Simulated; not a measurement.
**Geometry relaxation of Ga$_{15}$SiAs$_{16}$ (charge +1) (part 3 of 3)**

Continued. System: Ga$_{15}$SiAs$_{16}$ (defect cell, 32 atoms in the cell, total charge +1). Method: DFT PBEsol, scalar-relativistic, plane waves, PAW, no spin polarisation; cutoff 420 eV, 3×3×3 k-mesh, Gaussian smearing of 0.02 eV. The structure derives from a Materials Project entry. It belongs to a series of runs on one base structure; here: Si on a Ga site (a), charge +1, atoms relaxed at the host's cell.

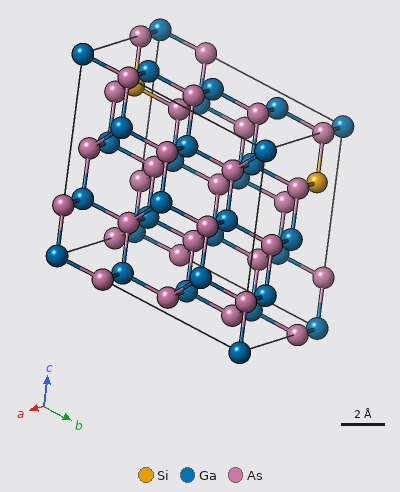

Fig. 1: The geometry at step 3 of the log (ball-and-stick view of the cell of the calculation, seen slightly off an axis).

**The program's output, continued**
```
  k-point 13: bands = ["-27.4740", "-27.4726", "-27.4726", "-27.4726", "-27.4544", "-27.4544", "-27.4542", "-27.4542", "-27.4542", "-27.4534", ... 53 levels left out ..., "-27.1644", "-27.1643", "-27.1641", "-27.1641", "-27.1641", "-27.1640", "-27.1640", "-27.1640", "-27.1640", "-27.1638", "-27.1637", "-27.1637", "-27.1637", "-27.1636", "-27.1636", "-27.1636", "-27.1635", "-6.8900", "-6.8899", "-6.8860", "-6.8830", "-6.8808", "-6.8808", "-6.8752", "-6.8746", "-6.8620", "-6.8620", "-6.8609", "-6.8598",
      "-6.8504", "-6.8299", "-6.8299", "-6.8147", "-6.7770", "-6.7770", "-6.7739", "-6.7735", "-6.7735", "-6.7726", "-6.7698", "-6.7698", "-6.7695", "-6.7692", "-6.7687", "-6.7668", "-6.7667", "-6.7667", "-6.7657", "-6.7581", "-6.7580", "-6.7561", "-6.7551", "-6.7551", "-6.7531", "-6.7518", "-6.7485", "-6.7478", "-6.7475", "-6.7474", "-6.7426", "-6.7419", "-6.7419", "-6.7308", "-6.7261", "-6.7245", "-6.7245", "-6.7228", "-6.7223", "-6.7222",
      "-6.7220", "-6.7212", "-6.7184", "-6.7175", "-6.7157", "-6.7132", "-6.7132", "-6.7124", "-6.7123", "-6.7123", "-6.7120", "-6.7109", "-6.7108", "-6.7102", "-6.7072", "-6.7072", "-6.7046", "-6.6951", "-6.6934", "-6.6933", "-6.6900", "-6.6896", "-6.6894", "-4.4787", "-4.0054", "-3.7779", "-3.7778", "-3.7052", "-3.2678", "-3.1252", "-3.0881", "-3.0881", "-3.0503", "-2.4833", "-2.4301", "-2.4301", "-2.3153", "-2.2335", "-2.2335", "0.4934",
      "1.3112", "1.3791", "1.4420", "1.4421", "1.4835", "1.5106", "1.5161", "1.5184", "1.5184", "2.5272", "3.3938", "3.4615", "3.4615", "3.5961", "4.0188", "4.0265", "4.0265", "4.1831", "4.4385", "4.6030", "4.6711", "4.6711", "5.0422", "5.1437", "5.1437", "5.1937", "5.2563", "5.6121", "5.6121", "5.7263", "5.8684", "5.8684", "5.9237", "6.0385", "6.1291", "6.1291", "6.1642", "6.3798", "6.4211", "6.4213",
      "6.5059", "6.6985", "6.6986", "6.7999", "6.8272", "6.9366", "6.9367", "9.2780", "9.3007", "9.4897", "9.4897", "9.5265", "10.2785", "10.3063", "10.3063", "10.3525", "10.4396", "10.5336", "10.8620", "10.9693", "10.9693", "11.1556", "11.2210", "11.2586", "11.2587", "11.3277", "11.3316", "11.6208", "11.6431", "11.6433", "11.6648", "12.1570", "12.3278", "12.3338", "12.3341", "12.6153", "12.6158", "12.6528", "12.7719", "12.7921",
      "12.9397", "12.9401", "13.0276", "13.0680", "13.0954", "13.0959", "13.2588", "13.2591", "13.3032", "13.4778", "13.5760"]
--- Relaxed structure (4 steps of the walk, 4 accepted, 0 SCFs on fresh bases) ---
  F+E_penalty+E_count = -133795.69860653 eV   max|allowed force component| = 1.769e-3 eV/Å
  atoms:
    - { symbol: Si, position: [0.2496077956213517, -0.0005720499349086972, 0.7489578932669118] }
    - { symbol: Ga, position: [0.49645095392742833, 0.7469355603548802, 0.7489805187983699] }
    - { symbol: Ga, position: [0.7496021305224556, 0.4993869929642957, 0.7489426287284245] }
    - { symbol: Ga, position: [0.7496233191232824, -0.0005893895996518794, 0.24894659485758336] }
    - { symbol: Ga, position: [-0.002839254127563917, 0.9994890663563105, -0.004213852551119224] }
    - { symbol: Ga, position: [0.24965349396477005, 0.7469725889694608, -0.0041931237463976034] }
    - { symbol: Ga, position: [0.502275551028251, 0.4988377761656486, 0.0016113430036143494] }
    - { symbol: Ga, position: [0.7489215505140023, 0.2520013355984991, 0.0015554274986706307] }
    - { symbol: Ga, position: [-0.0028861589041836166, 0.246257797656882, 0.7489934029599083] }
    - { symbol: Ga, position: [0.49643437729594087, -0.0005261381942984043, 0.4964840238894332] }
    - { symbol: Ga, position: [0.7503774784023645, 0.7527443530503497, 0.5022912679277669] }
    - { symbol: Ga, position: [0.0029346459720807627, 0.7527432675549919, 0.24969278836847264] }
    - { symbol: Ga, position: [0.2496083339888625, 0.4993896519200913, 0.2489549895229247] }
    - { symbol: Ga, position: [0.5022367334552911, 0.2520511721790394, 0.24831742705875787] }
    - { symbol: Ga, position: [0.00293073803562735, 0.5001702071652604, 0.502252970082855] }
    - { symbol: Ga, position: [0.24965166643113493, 0.24624329492016347, 0.49656925739511315] }
    - { symbol: As, position: [0.24968506785856828, -0.0004964253850774647, -0.006473780486010161] }
    - { symbol: As, position: [0.49963506661594814, 0.7475422270591678, -0.0010227900826904196] }
    - { symbol: As, position: [0.7516225219327717, 0.5014138632963305, 0.000916984080238395] }
    - { symbol: As, position: [0.7477317887869658, -0.0005196168764099868, 0.49897141648128773] }
    - { symbol: As, position: [-0.00033646924732655403, -0.0004925668471275624, 0.24709593909383068] }
    - { symbol: As, position: [0.24968360811737117, 0.7494305022535246, 0.24709984245465455] }
    - { symbol: As, position: [0.5015856910347524, 0.5014368869039596, 0.25096918867228224] }
    - { symbol: As, position: [0.7516101821061132, 0.25136702934033406, 0.2509587232547401] }
    - { symbol: As, position: [-0.0023116543552423596, 0.24945281993524235, -0.0010216773728395356] }
    - { symbol: As, position: [0.4941528913452914, -0.0005384454965043362, 0.7490008486786264] }
    - { symbol: As, position: [0.7477652995301536, 0.749438306684425, 0.7490374258206197] }
    - { symbol: As, position: [0.005096066007905367, 0.754904166962721, 0.5044264984134388] }
    - { symbol: As, position: [0.2496793054528847, 0.49752737596390667, 0.4989846583167643] }
    - { symbol: As, position: [0.49961396656874957, 0.24944685419182308, 0.4970482576601338] }
    - { symbol: As, position: [-0.0003534339582116075, 0.4975697690672868, 0.7490182670422586] }
    - { symbol: As, position: [0.24968620205220865, 0.2440202606193828, 0.7490931854113748] }
```

**Trajectory as extended XYZ (Å, eV, eV/Å), 4 frames, from step=1 to step=4**
```
32
Lattice="5.6580 5.6580 -5.6580 -5.6580 -5.6580 -5.6580 -5.6580 5.6580 5.6580" Properties=species:S:1:pos:R:3:forces:R:3 step=1 energy=-133795.65516
Si   -2.8025    5.6309    2.8534   -0.2507   0.5017  -0.4545
Ga   -5.6555    2.8214   -2.8023   -0.0221  -0.0202  -0.0240
Ga   -2.8217    5.6549   -2.8308   -0.0039  -0.0099  -0.0122
Ga    2.8351    5.6557   -2.8285   -0.0009   0.0174   0.0002
Ga   -5.6491   -5.6880   -5.6646   -0.0191  -0.0504   0.0485
Ga   -2.7959   -2.8367   -5.6636    0.0348   0.0042   0.0201
Ga    0.0079    0.0264   -5.6556    0.1247  -0.0812   0.1043
Ga    2.8031    2.8197   -5.6530   -0.0485   0.0232  -0.0289
Ga   -5.6497    2.8284    2.8565    0.0763   0.0377  -0.0265
Ga    0.0003    5.6252    0.0044    0.0458  -0.0449  -0.0403
Ga   -2.8535    2.8295   -5.6629   -0.0592   0.0014  -0.0039
Ga   -5.6555   -2.8286   -2.8592   -0.0147   0.0049  -0.0420
Ga   -2.8228   -0.0028   -2.8260   -0.0064  -0.0108  -0.0074
Ga    0.0090    2.8203   -2.8587    0.0299  -0.0257   0.0069
Ga   -5.6552    0.0241   -0.0052   -0.0665  -0.0127  -0.0515
Ga   -2.7971    2.8311    0.0051    0.1441  -0.1008  -0.0862
As    1.4575    1.3693   -1.4407   -0.0210   0.0462  -0.0906
As   -1.3989   -1.4086   -7.0634    0.0032  -0.0270  -0.0002
As    1.4100    1.4200   -7.0840   -0.0215   0.0224   0.0165
As    1.4087    7.0587   -1.4047   -0.0065  -0.0119   0.0071
As   -1.4000    1.4021    1.4033    0.0218  -0.0126  -0.0176
As   -4.2264   -1.4266   -4.2531   -0.0230  -0.0014   0.0007
As   -1.4207    1.4206   -4.2537    0.0408   0.0046  -0.0088
As    1.4100    4.2506   -4.2525   -0.0045  -0.0318  -0.0122
As   -1.4199   -1.4299   -1.4032    0.0262   0.0132  -0.0191
As   -1.4382    7.0376    1.4287   -0.0434  -0.0613   0.2537
As   -4.2486    4.2317   -4.2348    0.0117   0.0021  -0.0041
As   -7.1259   -1.3766   -1.4715    0.5126  -0.3157   0.4705
As   -4.2281    1.4220   -1.4046   -0.0215   0.0020   0.0031
As   -1.3995    4.2288   -1.4245    0.0129  -0.0104   0.0030
As   -7.0568    1.4211    1.4219    0.0092   0.0050  -0.0085
As   -4.1595    4.2598    1.4521   -0.4603   0.1426   0.0040
32
Lattice="5.6580 5.6580 -5.6580 -5.6580 -5.6580 -5.6580 -5.6580 5.6580 5.6580" Properties=species:S:1:pos:R:3:forces:R:3 step=2 energy=-133795.69457
Si   -2.8163    5.6365    2.8368   -0.0844   0.1828  -0.1162
Ga   -5.6519    2.8213   -2.7995   -0.0035  -0.0002   0.0223
Ga   -2.8205    5.6552   -2.8284    0.0022   0.0010   0.0172
Ga    2.8370    5.6551   -2.8310    0.0029  -0.0133  -0.0007
Ga   -5.6440   -5.6951   -5.6642   -0.0022  -0.0153  -0.0096
Ga   -2.7932   -2.8401   -5.6645    0.0029   0.0010  -0.0054
Ga    0.0064    0.0305   -5.6604    0.0047   0.0000   0.0022
Ga    2.8068    2.8168   -5.6525    0.0018   0.0122  -0.0149
Ga   -5.6481    2.8253    2.8620    0.0034   0.0103   0.0116
Ga   -0.0003    5.6217    0.0074   -0.0010  -0.0186  -0.0119
Ga   -2.8581    2.8276   -5.6640    0.0204   0.0122  -0.0152
Ga   -5.6551   -2.8310   -2.8683   -0.0205   0.0172   0.0113
Ga   -2.8222   -0.0022   -2.8290    0.0045   0.0014  -0.0007
Ga    0.0100    2.8220   -2.8641    0.0066  -0.0087   0.0042
Ga   -5.6509    0.0314   -0.0007   -0.0163  -0.0027  -0.0221
Ga   -2.7967    2.8359    0.0113    0.0282  -0.0233  -0.0296
As    1.4521    1.3749   -1.4513    0.0198   0.0024   0.0100
As   -1.3985   -1.4114   -7.0644    0.0030   0.0096  -0.0001
As    1.4086    1.4251   -7.0854    0.0195  -0.0262   0.0026
As    1.4082    7.0516   -1.4029    0.0112   0.0326  -0.0146
As   -1.3966    1.3969    1.3967   -0.0178   0.0275   0.0311
As   -4.2247   -1.4286   -4.2556    0.0038  -0.0003   0.0001
As   -1.4182    1.4225   -4.2572   -0.0204  -0.0016   0.0054
As    1.4130    4.2482   -4.2563   -0.0039   0.0098   0.0119
As   -1.4179   -1.4291   -1.4054   -0.0048  -0.0161   0.0185
As   -1.4370    7.0354    1.4506   -0.0381  -0.0349   0.0054
As   -4.2444    4.2301   -4.2316   -0.0131   0.0014  -0.0181
As   -7.0970   -1.3821   -1.4496    0.0883  -0.1382   0.1054
As   -4.2241    1.4246   -1.4022    0.0000  -0.0062  -0.0060
As   -1.3972    4.2262   -1.4242   -0.0095   0.0163   0.0093
As   -7.0553    1.4226    1.4251   -0.0067  -0.0129  -0.0096
As   -4.2132    4.2744    1.4470    0.0185  -0.0190   0.0065
32
Lattice="5.6580 5.6580 -5.6580 -5.6580 -5.6580 -5.6580 -5.6580 5.6580 5.6580" Properties=species:S:1:pos:R:3:forces:R:3 step=3 energy=-133795.69861
Si   -2.8221    5.6531    2.8285   -0.0002   0.0005  -0.0002
Ga   -5.6549    2.8205   -2.7973   -0.0002   0.0003   0.0009
Ga   -2.8218    5.6532   -2.8292   -0.0008   0.0004  -0.0009
Ga    2.8361    5.6532   -2.8295   -0.0008   0.0007  -0.0002
Ga   -5.6473   -5.6950   -5.6628   -0.0005  -0.0007   0.0010
Ga   -2.7901   -2.8375   -5.6626    0.0012   0.0004   0.0004
Ga    0.0103    0.0286   -5.6551    0.0003  -0.0006   0.0006
Ga    2.8028    2.8204   -5.6544    0.0002   0.0005  -0.0008
Ga   -5.6474    2.8281    2.8608   -0.0002   0.0000   0.0006
Ga    0.0027    5.6209    0.0033    0.0006  -0.0004  -0.0003
Ga   -2.8553    2.8285   -5.6627    0.0003  -0.0008   0.0006
Ga   -5.6551   -2.8296   -2.8628    0.0004  -0.0004   0.0007
Ga   -2.8218   -0.0047   -2.8292   -0.0009   0.0002  -0.0007
Ga    0.0106    2.8205   -2.8628   -0.0001   0.0001   0.0007
Ga   -5.6551    0.0284   -0.0048    0.0002  -0.0001   0.0007
Ga   -2.7903    2.8289    0.0038    0.0018  -0.0016  -0.0016
As    1.4521    1.3789   -1.4465    0.0005   0.0000  -0.0002
As   -1.3969   -1.4084   -7.0623    0.0002   0.0005   0.0001
As    1.4105    1.4209   -7.0844   -0.0003  -0.0002   0.0002
As    1.4104    7.0567   -1.4045    0.0000   0.0002   0.0000
As   -1.3972    1.3989    1.4027    0.0002   0.0000   0.0004
As   -4.2256   -1.4295   -4.2549    0.0002  -0.0005  -0.0003
As   -1.4191    1.4208   -4.2551    0.0000   0.0003  -0.0002
As    1.4104    4.2503   -4.2549   -0.0006  -0.0001  -0.0003
As   -1.4187   -1.4303   -1.4041   -0.0003   0.0000   0.0001
As   -1.4389    7.0368    1.4450   -0.0005  -0.0003  -0.0001
As   -4.2475    4.2286   -4.2331   -0.0004  -0.0004   0.0001
As   -7.0964   -1.3884   -1.4460   -0.0017   0.0012  -0.0015
As   -4.2255    1.4209   -1.4044    0.0001   0.0000   0.0001
As   -1.3968    4.2277   -1.4259   -0.0001   0.0003  -0.0003
As   -7.0551    1.4207    1.4247    0.0003   0.0000   0.0002
As   -4.2063    4.2704    1.4450    0.0009   0.0006   0.0005
32
Lattice="5.6580 5.6580 -5.6580 -5.6580 -5.6580 -5.6580 -5.6580 5.6580 5.6580" Properties=species:S:1:pos:R:3:forces:R:3 step=4 energy=-133795.69861
Si   -2.8221    5.6531    2.8285   -0.0002   0.0005  -0.0002
Ga   -5.6549    2.8205   -2.7973   -0.0002   0.0003   0.0009
Ga   -2.8218    5.6532   -2.8292   -0.0008   0.0004  -0.0009
Ga    2.8361    5.6532   -2.8295   -0.0008   0.0007  -0.0002
Ga   -5.6473   -5.6950   -5.6628   -0.0005  -0.0007   0.0010
Ga   -2.7901   -2.8375   -5.6626    0.0012   0.0005   0.0004
Ga    0.0103    0.0286   -5.6551    0.0003  -0.0007   0.0006
Ga    2.8028    2.8204   -5.6544    0.0002   0.0005  -0.0008
Ga   -5.6474    2.8281    2.8608   -0.0002   0.0000   0.0006
Ga    0.0027    5.6209    0.0033    0.0006  -0.0004  -0.0003
Ga   -2.8553    2.8285   -5.6627    0.0004  -0.0008   0.0006
Ga   -5.6551   -2.8296   -2.8628    0.0004  -0.0004   0.0007
Ga   -2.8218   -0.0047   -2.8292   -0.0009   0.0002  -0.0007
Ga    0.0106    2.8205   -2.8628   -0.0001   0.0001   0.0007
Ga   -5.6551    0.0284   -0.0048    0.0001  -0.0001   0.0007
Ga   -2.7903    2.8289    0.0038    0.0018  -0.0016  -0.0017
As    1.4521    1.3789   -1.4465    0.0005   0.0000  -0.0002
As   -1.3969   -1.4084   -7.0623    0.0002   0.0005   0.0001
As    1.4105    1.4209   -7.0844   -0.0003  -0.0002   0.0002
As    1.4104    7.0567   -1.4045    0.0000   0.0002   0.0000
As   -1.3972    1.3989    1.4027    0.0002   0.0000   0.0004
As   -4.2256   -1.4295   -4.2549    0.0002  -0.0005  -0.0003
As   -1.4191    1.4208   -4.2551    0.0000   0.0003  -0.0002
As    1.4104    4.2503   -4.2549   -0.0006  -0.0001  -0.0003
As   -1.4187   -1.4303   -1.4041   -0.0003   0.0000   0.0001
As   -1.4389    7.0368    1.4450   -0.0005  -0.0003  -0.0001
As   -4.2475    4.2286   -4.2331   -0.0004  -0.0004   0.0001
As   -7.0964   -1.3884   -1.4460   -0.0017   0.0011  -0.0015
As   -4.2255    1.4209   -1.4044    0.0001   0.0000   0.0001
As   -1.3968    4.2277   -1.4259   -0.0001   0.0003  -0.0003
As   -7.0551    1.4207    1.4247    0.0003   0.0000   0.0002
As   -4.2063    4.2704    1.4450    0.0009   0.0006   0.0005
```

**Key numbers**

```tsv
quantity	value
outcome	converged
electrons treated	438
free energy	−133795.6986 eV
Fermi energy	8.096 eV
gap on the k-point mesh	0.39 eV
final volume	724.50 Å³
largest force (length of the vector) at the end	0.003 eV/Å
hardware	4 threads of Intel Xeon @ 2.70GHz, 189 GiB of memory available, shared host
wall time	7.2 min (CPU time 28 min)
peak memory	4.6 GiB
```
